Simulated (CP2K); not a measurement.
**A series of single points on InAs**

System: InAs (F-43m, 2 atoms in the cell).
Method: Kohn-Sham DFT of a periodic cell, LDA, GTH-PADE with UZH-TZVP basis, no spin polarisation (CP2K 2026.2).

The 6 runs differ only in the geometry, by an even scaling of the cell at fixed fractional positions. The structure derives from an entry of the Crystallography Open Database.

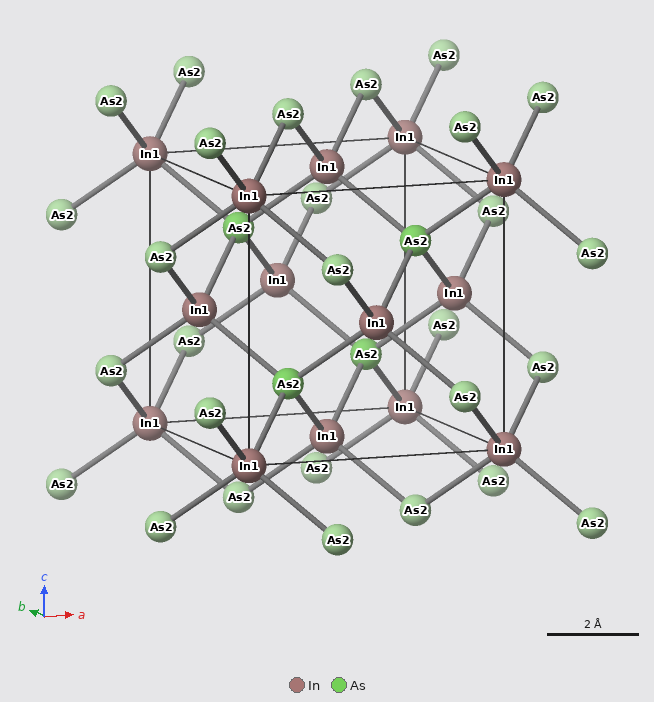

Figure 1. The structure of run 4 (ball-and-stick view of the cell 4 times as large as that of the calculation, set on its symmetry axes, seen slightly off an axis; neighbours outside the cell are drawn fainter; atoms are numbered from 1 in the order of the input).

### Input of run 4
```
&GLOBAL
  PROJECT inas_eos
  RUN_TYPE ENERGY_FORCE
  PRINT_LEVEL LOW
&END GLOBAL
&FORCE_EVAL
  METHOD QS
  STRESS_TENSOR ANALYTICAL
  &DFT
    BASIS_SET_FILE_NAME BASIS_MOLOPT_UZH
    POTENTIAL_FILE_NAME GTH_POTENTIALS
    WFN_RESTART_FILE_NAME previous-RESTART.kp
    &MGRID
      CUTOFF 450
      REL_CUTOFF 60
      NGRIDS 4
    &END MGRID
    &QS
      METHOD GPW
      EPS_DEFAULT 1.0E-9
    &END QS
    &KPOINTS
      SCHEME MONKHORST-PACK 8 8 8
      GAMMA_CENTERED T
      SYMMETRY T
      SYMMETRY_BACKEND SPGLIB
    &END KPOINTS
    &SCF
      SCF_GUESS RESTART
      EPS_SCF 1.0E-6
      MAX_SCF 100
      ADDED_MOS 10
      CHOLESKY OFF
      EPS_EIGVAL 1.0E-7
      &DIAGONALIZATION ON
        ALGORITHM STANDARD
      &END DIAGONALIZATION
      &MIXING ON
        METHOD BROYDEN_MIXING
        ALPHA 0.4
        BETA 1.5
        NBUFFER 8
      &END MIXING
      &SMEAR ON
        METHOD FERMI_DIRAC
        ELECTRONIC_TEMPERATURE [K] 116.045
      &END SMEAR
    &END SCF
    &XC
      &XC_FUNCTIONAL
        &LDA_X
        &END LDA_X
        &LDA_C_PW
        &END LDA_C_PW
      &END XC_FUNCTIONAL
    &END XC
    &PRINT
      &KPOINTS ON
      &END KPOINTS
      &MULLIKEN ON
      &END MULLIKEN
      &MO ON
        ENERGIES T
        OCCUPATION_NUMBERS T
        &EACH
          QS_SCF 0
        &END EACH
        ADD_LAST NUMERIC
      &END MO
    &END PRINT
  &END DFT
  &SUBSYS
    &CELL
      ABC 4.2963628949 4.2963628950 4.2963628949
      ALPHA_BETA_GAMMA 60.0000000002 59.9999999992 59.9999999997
      PERIODIC XYZ
    &END CELL
    &COORD
      SCALED
      In  0.0000000000 0.0000000000 0.0000000000
      As  0.7500000000 0.7500000000 0.7500000000
    &END COORD
    &KIND In
      BASIS_SET TZVP-MOLOPT-PBE-GTH-q13
      POTENTIAL GTH-PADE-q13
    &END KIND
    &KIND As
      BASIS_SET TZVP-MOLOPT-PBE-GTH-q5
      POTENTIAL GTH-PADE-q5
    &END KIND
    &PRINT
      &ATOMIC_COORDINATES ON
      &END ATOMIC_COORDINATES
      &CELL ON
      &END CELL
      &SYMMETRY ON
      &END SYMMETRY
    &END PRINT
  &END SUBSYS
  &PRINT
    &FORCES ON
    &END FORCES
    &STRESS_TENSOR ON
    &END STRESS_TENSOR
  &END PRINT
&END FORCE_EVAL
```

Command:
```bash
OMP_NUM_THREADS=2 cp2k.psmp -i inas_eos.inp -o inas_eos.out
```

Run 3 has the same physical settings and fractional positions; its lattice vectors (Å) are:
```
   4.239451    0.000000    0.000000
   2.119725    3.671472    0.000000
   2.119725    1.223824    3.461497
```

### Results, with one run withheld

| run | volume per atom (Å³) | free energy per atom, from the lowest run given (meV) | pressure (GPa) |
| --- | --- | --- | --- |
| 1 | 25.840 | 18.41 | 4.27 |
| 2 | 26.389 | 6.56 | 2.67 |
| 3 | 26.939 | ? | ? |
| 4 | 28.039 | 0.00 | −1.17 |
| 5 | 28.588 | 5.79 | −2.18 |
| 6 | 29.138 | 14.87 | −3.09 |

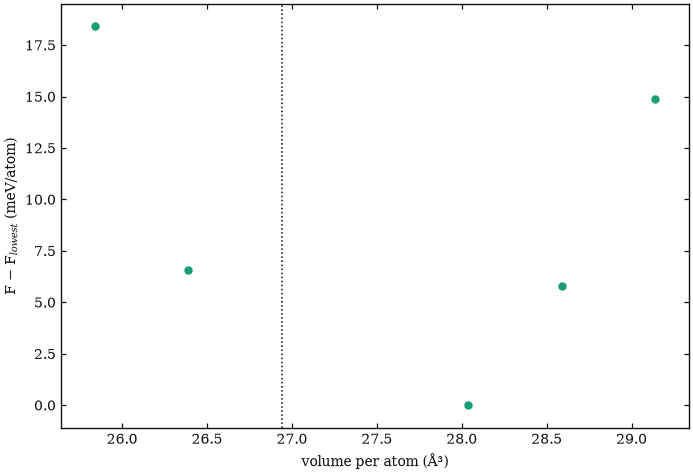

Figure 2. Free energy per atom of the runs given; the dotted line marks run 3.

Fit the runs given and predict run 3.

A cubic polynomial in V^(−2/3) (the Birch–Murnaghan form), fitted to the 5 runs given, misses them by under 0.01 meV per atom. With x = V^(−2/3) − 0.10963 Å⁻², it reads F = −2.0798 − 396.28 x + 9.6259e+05 x² + 3.4074e+06 x³ (meV per atom). At run 3 it gives −0.10 meV per atom, and the run itself gives −0.09. The slope of the fit gives a pressure −dF/dV of 1.24 GPa there, and the run prints 1.24 GPa. The fit has its minimum at 27.472 Å³ per atom, where V d²F/dV² gives 60.3 GPa: the bulk modulus at this level, since symmetry fixes the shape and the positions.

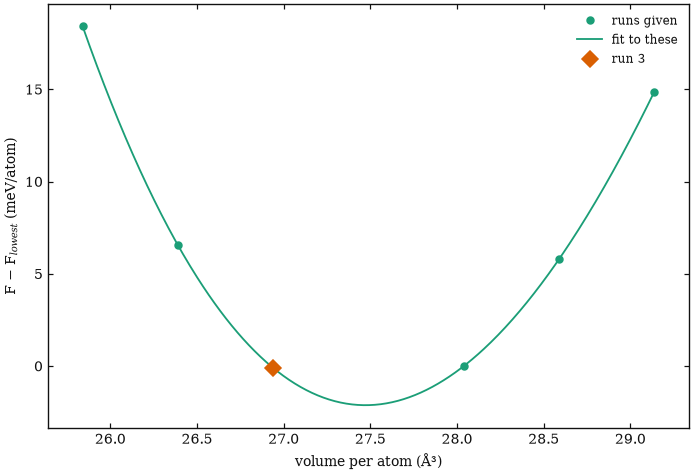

Figure 3. The fit and the withheld run.

### Some lines of the output (run 3)
```
[...]
 MO| Band gap:            0.068787 a.u.          1.871800 eV
 MO| Band gap:            0.120526 a.u.          3.279669 eV
 MO| Band gap:            0.146548 a.u.          3.987784 eV
 MO| Band gap:            0.138100 a.u.          3.757886 eV
 MO| Band gap:            0.148191 a.u.          4.032492 eV
 MO| Band gap:            0.149319 a.u.          4.063166 eV
 MO| Band gap:            0.144664 a.u.          3.936510 eV
 MO| Band gap:            0.107814 a.u.          2.933776 eV
 MO| Band gap:            0.096878 a.u.          2.636183 eV
 MO| Band gap:            0.145992 a.u.          3.972641 eV
 MO| Band gap:            0.176877 a.u.          4.813081 eV
 MO| Band gap:            0.193822 a.u.          5.274153 eV
 MO| Band gap:            0.192599 a.u.          5.240889 eV
 MO| Band gap:            0.160764 a.u.          4.374610 eV
```

Run times: 6 timed runs behind this (LDA single point; inputs of 2 atoms) took 25 to 30 s of wall time each (median 27 s), on 2 threads of Intel Xeon Platinum 8488C (Sapphire Rapids). The hosts were shared, so the times are rough.
